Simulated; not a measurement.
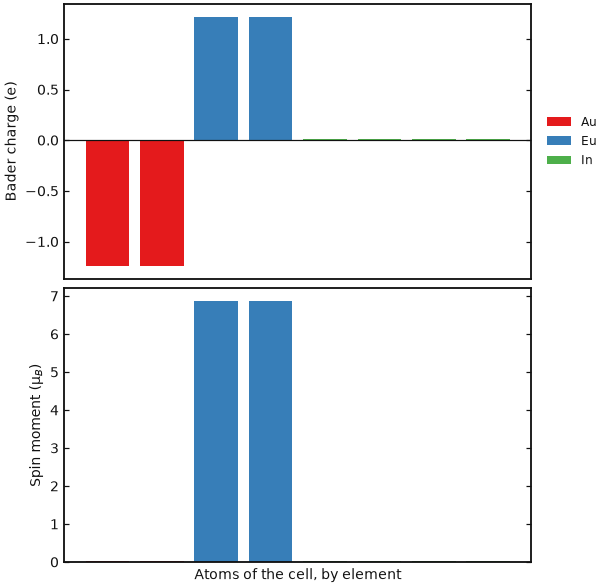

Describe the figure.

Bader charges of the atoms (positive: electrons lost), with their spin moments below. System: EuIn2Au, space group Cmcm (No. 63), 8 atoms in the cell, a database entry, rescaled. Level of theory: DFT with PBE, PAW plane waves, spin-polarised, 4×4×3 k mesh, 420 eV cutoff.

The Bader charges are Eu +1.22 e, In +0.01 e and Au −1.24 e. Summed over the cell, Eu gives up most (2.4 e) and Au takes most (2.5 e). The largest moments sit on Eu, up to 6.9 μB, all parallel; the cell's net moment is 14.0 μB.

Spin-orbit coupling is left out, which matters for Au and Eu.

Time and hardware: the run behind this (8 atoms in its input) took 2.5 min (wall time) on one thread (processor not recorded). The program was a development build.
